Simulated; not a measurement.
## Geometry relaxation of Rh (part 2 of 2)

Rh (slab, 4 atoms in the cell); DFT PBEsol, scalar-relativistic, plane waves, PAW, no spin polarisation; cutoff 420 eV, 12×12×1 k-mesh, Gaussian smearing of 0.1 eV. The structure derives from an entry of the Crystallography Open Database. The input holds or restrains some coordinates. It belongs to a series of runs on one base structure; here: clean slab, lower half held.

Geometry of the input (Å; fractional positions):
```
2.6729  0.0000  0.0000
-1.3364  2.3148  0.0000
0.0000  0.0000  23.5471
Rh 0.6667  0.3333  0.3610
Rh 0.3333  0.6667  0.4537
Rh 0.0000  0.0000  0.5463
Rh 0.6667  0.3333  0.6390
```

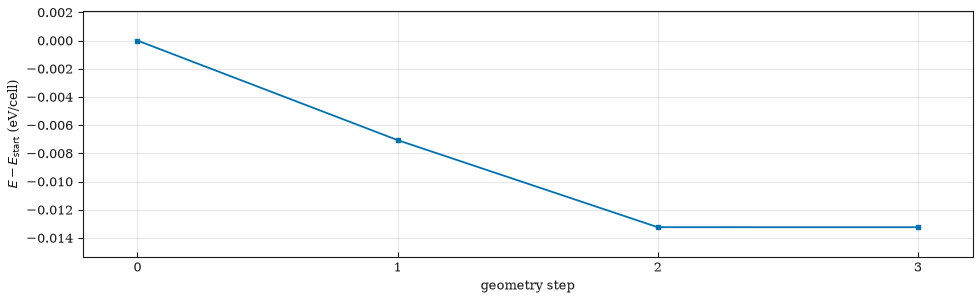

Fig. 1: Progress of the restrained relaxation, step by step (the first geometry is step 0 here and step 1 in the log).

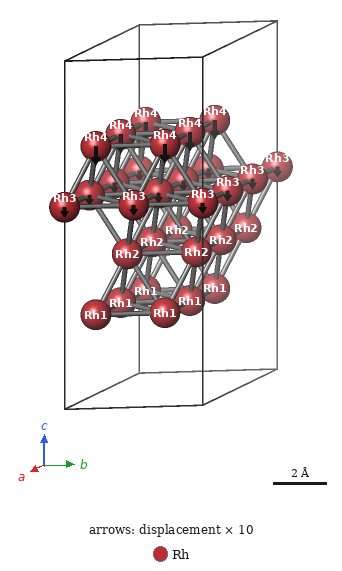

Fig. 2: The starting structure with the displacements as black arrows, magnified 10 times (ball-and-stick view of the 3 × 2 repeat of the cell, with the vacuum cut short, seen slightly off an axis). Rh4 moves most: 0.076 Å. The cell doesn't change. Distances before and after: Rh2–Rh3 2.673 → 2.639 Å, Rh3–Rh4 2.673 → 2.645 Å. After 3 geometry steps the energy has fallen by 13.2 meV per cell of the calculation. Largest force component left free by the constraints: 0.32 eV/Å at the start, 0.012 eV/Å at the end. (Atoms are counted from 1 in the order of the input.)

```
WARN: The output density's exchange-correlation potential varies sharply where the density is thin. Do not read a vacuum level from v_tot or v_xc, or from such a field of the output density. On a cell that repeats whose density bears no net charge and no dipole along the vacuum's axis use v_es (v_loc + v_h of the components); under efield.dipole_correction with no amplitude use v_es + v_field, which holds any external_charges[].barrier, or the levels of the report's work_function block, which leave it out; under a non-zero efield.amplitude the vacuum is tilted and has no level; on a cell that repeats and bears such a dipole with no correction it is tilted too, and efield.dipole_correction with no amplitude gives each side of its ramp a level where efield: is served; in a cell that repeats whose density bears a net charge (total_charge, or a fill off its count) it is curved and has none; of a slab under crystal.periodic whose density bears no net charge use v_es, which has a level on each side, short of where the two are joined; of another it falls or rises all the way out and has none; of a slab beside external_charges read slab_vacuum_level instead, which it has where they leave it neutral. The grid or the basis barely resolves most such structure, and the values can differ between equally converged runs; as a rule a tighter scf.convergence.dr2_threshold does not remove it. Where the density itself ripples (under the LDA too) a higher basis.ecutwfc lessens it. The files hold the spikes' plane waves up to the density's cutoff. Files: v_tot_of_output_density and the like, and their columns of v_z.tsv (output.write_potential); v_xc_of_output_density and the like, and their columns of v_comp_z.tsv (output.write_potential_components). Measured: with its Gaussian average of σ = 0.25 Å subtracted twice, the exchange-correlation potential is over 0.1 eV at 2 of the grid points where the equally averaged density (valence and model cores) is under 1e-3 e/Å³, and 0.193 eV at the most among them, at an averaged density of 5.9e-9 e/Å³. The input density's (outcome.potential() and, of a run that writes arrays, v_tot and v_xc) is over 0.1 eV, so measured, at 18 points of its own thin density, 0.393 eV at the most. See output.write_potential in the manual, Limitations
SCF converged after 4 iterations
Free energy (F): -25353.105463 eV
Harris-Foulkes:  -25353.105463 eV  (|F-HF|=1.08e-8)
Internal energy: -25353.077480 eV  (E = F + TS)
E sigma→0 (E₀):  -25353.091472 eV
Entropy (-TS):   -0.027984 eV (-6.996 meV/atom)
Fermi energy:    5.138068 eV
Dipole field:    D = 0.000559 V/Å  (p = 0.000450 e·Å, saw-weighted, corrected)
Work function:   Φ+ = 5.2809 eV   Φ− = 5.2940 eV
Levels:          The Fermi level and band energies are counted from a zero that moves with the ramp; work functions are not
--- Per-component energies (eV) ---
  E_band       = -1504.327350
  E_kinetic    = 2291.135879
  E_local      = -115391.057934  (includes V_loc(G=0)·N_el)
  E_nonlocal   = 1428.279854
  E_hartree    = 56181.974068
  E_xc         = -879.952796
  E_vxc        = -1108.488202  (∫ρ·V_xc dr)
  E_paw        = -14096.309689  (= ΣΔE_a)
  E_vpaw       = -1088.140372  (= ΣTr[D̂ρ^β])
  E_aug_tail   = 0.003209  (compensation charges beyond the density's cutoff)
  E_efield     = 0.000000  (sawtooth field / dipole correction)
  E_vefield    = 0.001122  (∫n·V_field dr)
  E_ewald      = 45111.745130
  E_core_change = 1.104799  (= ΣΔE_core)
  E_smearing   = -0.027984  (= −TS)
  E_closure    = -0.000000  (closes the sum)
  Σ components = -25353.105463   (vs F -25353.105463, Δ=0.00e0)
--- Forces (eV/Å), atoms counted from 1 ---
  atom   1  Rh     0.00000000    -0.00000000     0.27001795
  atom   2  Rh    -0.00000000     0.00000000    -0.27288860
  atom   3  Rh     0.00000000    -0.00000000    -0.00875959
  atom   4  Rh     0.00000000     0.00000000     0.01164600
  max |Σ_I F_I| component: 1.58e-5 eV/Å
--- Band table (eV; the first three rows and the last of 19) ---
  k-point 0: bands = ["-73.8509", "-73.7694", "-73.2566", "-73.2236", "-42.0234", "-41.6134", "-41.4083", "-41.4083", "-41.3355", "-41.3355", "-40.9971", "-40.9463", "-40.8984", "-40.8984", "-40.8705", "-40.8705", "-2.6192", "-1.4297", "-0.9512", "-0.6586", "1.8987", "1.8987", "1.9058", "2.0065", "2.0065", "2.0262", "2.5227", "2.5227", "2.6518", "2.6518", "3.1023", "4.0434", "4.0434", "4.3618", "4.3618", "5.1205", "5.1205", "5.1910", "5.6262", "5.6262", "6.1393"]
  k-point 1: bands = ["-73.8443", "-73.7648", "-73.2513", "-73.2182", "-42.0111", "-41.6201", "-41.4414", "-41.4199", "-41.3784", "-41.3438", "-40.9918", "-40.9463", "-40.9360", "-40.9097", "-40.9079", "-40.8800", "-2.3743", "-1.1977", "-0.7418", "-0.4320", "1.5858", "1.7416", "1.8435", "2.0798", "2.1399", "2.2649", "2.3866", "2.5157", "2.6843", "2.8238", "2.8938", "3.9148", "3.9179", "4.2192", "4.4035", "4.5288", "4.9229", "5.1170", "5.6398", "6.2321", "7.3576"]
  k-point 2: bands = ["-73.8264", "-73.7523", "-73.2367", "-73.2036", "-41.9782", "-41.6605", "-41.5181", "-41.4830", "-41.4510", "-41.3669", "-41.0469", "-41.0192", "-40.9784", "-40.9351", "-40.9338", "-40.9061", "-1.7224", "-0.6437", "-0.2560", "0.1078", "1.0805", "1.3932", "1.4663", "2.1945", "2.2209", "2.4091", "2.4196", "2.6032", "2.7075", "3.0969", "3.3001", "3.4387", "3.6942", "3.8510", "4.1668", "4.4262", "5.1070", "5.5049", "5.6722", "7.3786", "8.8935"]
  k-point 18: bands = ["-73.7350", "-73.6977", "-73.1664", "-73.1330", "-41.8880", "-41.8796", "-41.8749", "-41.7367", "-41.6313", "-41.6065", "-41.3095", "-41.2858", "-41.2752", "-41.2557", "-40.9432", "-40.8971", "0.0222", "0.1241", "0.1535", "0.7069", "0.7570", "1.0520", "1.2243", "1.9742", "1.9867", "2.6433", "2.6469", "2.6766", "2.6834", "3.6852", "4.0173", "4.0528", "4.9216", "5.2991", "5.3742", "5.3799", "12.0863", "12.2863", "12.2884", "13.0948", "13.0991"]
--- Relaxed structure (4 steps of the walk, 4 accepted, 0 SCFs on fresh bases) ---
  F+E_penalty+E_count = -25353.10546346 eV   max|allowed force component| = 1.165e-2 eV/Å
  atoms:
    - { symbol: Rh, position: [0.6666666666666666, 0.3333333333333333, 0.360978018] }
    - { symbol: Rh, position: [0.33333333333333326, 0.6666666666666666, 0.4536593393] }
    - { symbol: Rh, position: [-2.5450059662014808e-17, -1.850371707600888e-17, 0.5445613400100824] }
    - { symbol: Rh, position: [0.6666666666666666, 0.3333333333333333, 0.6357934205919136] }
```

Trajectory as extended XYZ (Å, eV, eV/Å), 4 frames, from step=1 to step=4
```
4
Lattice="2.6729 0.0000 0.0000 -1.3364 2.3148 0.0000 0.0000 0.0000 23.5471" Properties=species:S:1:pos:R:3:forces:R:3 step=1 energy=-25353.09223
Rh    1.3364    0.7716    8.5000    0.0000   0.0000   0.3205
Rh    0.0000    1.5432   10.6824    0.0000   0.0000   0.0445
Rh    0.0000    0.0000   12.8648    0.0000   0.0000  -0.0445
Rh    1.3364    0.7716   15.0471    0.0000   0.0000  -0.3205
4
Lattice="2.6729 0.0000 0.0000 -1.3364 2.3148 0.0000 0.0000 0.0000 23.5471" Properties=species:S:1:pos:R:3:forces:R:3 step=2 energy=-25353.09929
Rh    1.3364    0.7716    8.5000    0.0000   0.0000   0.2390
Rh    0.0000    1.5432   10.6824    0.0000   0.0000  -0.4861
Rh    0.0000    0.0000   12.7994    0.0000   0.0000  -0.0195
Rh    1.3364    0.7716   14.9237    0.0000   0.0000   0.2671
4
Lattice="2.6729 0.0000 0.0000 -1.3364 2.3148 0.0000 0.0000 0.0000 23.5471" Properties=species:S:1:pos:R:3:forces:R:3 step=3 energy=-25353.10546
Rh    1.3364    0.7716    8.5000    0.0000   0.0000   0.2702
Rh    0.0000    1.5432   10.6824    0.0000   0.0000  -0.2730
Rh    0.0000    0.0000   12.8229    0.0000   0.0000  -0.0087
Rh    1.3364    0.7716   14.9711    0.0000   0.0000   0.0116
4
Lattice="2.6729 0.0000 0.0000 -1.3364 2.3148 0.0000 0.0000 0.0000 23.5471" Properties=species:S:1:pos:R:3:forces:R:3 step=4 energy=-25353.10546
Rh    1.3364    0.7716    8.5000    0.0000   0.0000   0.2700
Rh    0.0000    1.5432   10.6824    0.0000   0.0000  -0.2729
Rh    0.0000    0.0000   12.8229    0.0000   0.0000  -0.0088
Rh    1.3364    0.7716   14.9711    0.0000   0.0000   0.0116
```

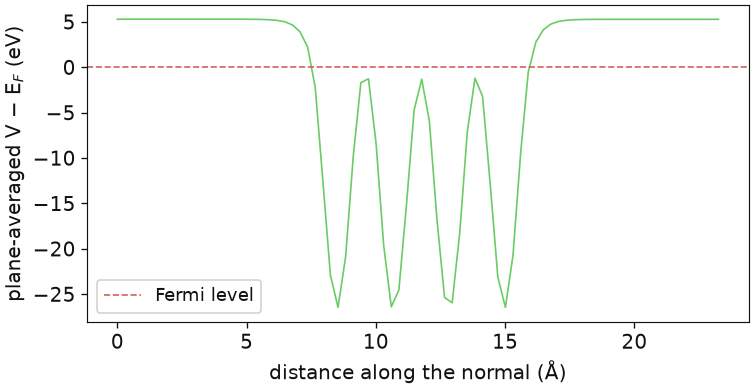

Fig. 3: Plane average of the electrostatic potential energy of an electron across the cell, from the Fermi level. The vacuum level lies 5.28 eV above the Fermi level.

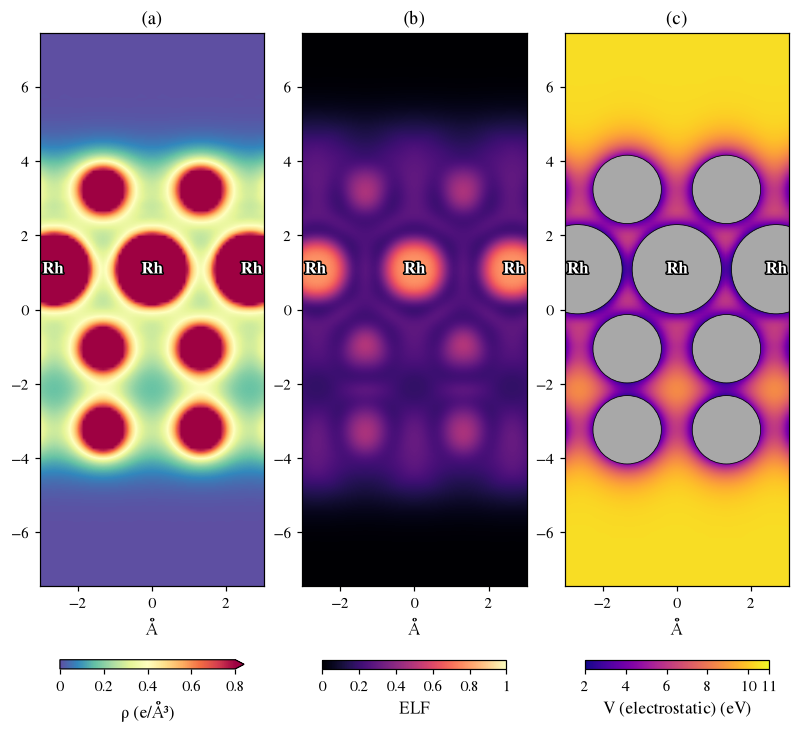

Fig. 4: (a) valence charge density (pseudo); (b) ELF; (c) electrostatic potential energy of an electron on the (100) plane of the calculation cell, a cut from vacuum to vacuum. Grey discs, where drawn, cover atomic cores. The section cuts through Rh sites. The density dies away to nearly zero in the vacuum. The strong features right at Rh lie inside the PAW spheres (semicore, d or f shells) and say nothing about bonding. The fields are those of the smooth PAW valence density.

Summary

- outcome: converged under the restraints of the input
- electrons treated: 68
- free energy: −25353.1055 eV
- work function, top face: 5.28 eV
- work function, bottom face: 5.29 eV
- Fermi energy: 5.138 eV
- gap on the k-point mesh: none (metallic)
- final volume: 145.69 Å³
- work function (upper face): 5.28 eV
- largest force (length of the vector) at the end, held atoms and coordinates included: 0.273 eV/Å
- wall time: 24 s (CPU time 47 s)
- peak memory: 0.41 GiB

Remarks

The program warns: the exchange-correlation potential is rough where the density is thin.

Hardware: 2 threads of Intel Xeon Platinum 8375C (Ice Lake). The host was shared with other jobs. The program was a development build.
